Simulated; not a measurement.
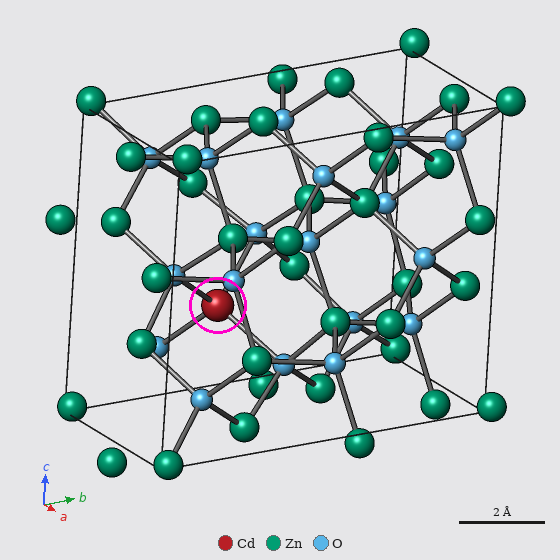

A ball-and-stick picture of a crystal structure, seen slightly off an axis. Atoms at the boundary of the supercell (the box) are drawn once for each face, edge or corner they touch. The host is ZnO, in a cell of 36 sites, and the cell is neutral. A ring marks the defect's site.

Identify the point defect.

Cadmium on a zinc site (a substitutional impurity). It is bonded to four O in a tetrahedral arrangement at about 2.2 Å.

The atoms were relaxed in the host's cell with DFT PBE, scalar-relativistic, plane waves, PAW.

Timing: the PBE relaxation behind this (36 atoms in its input) took 72 s of wall time on 4 threads of Arm Neoverse V2, with a peak memory of 1.9 GiB. The machine was shared, and the program was a development build.
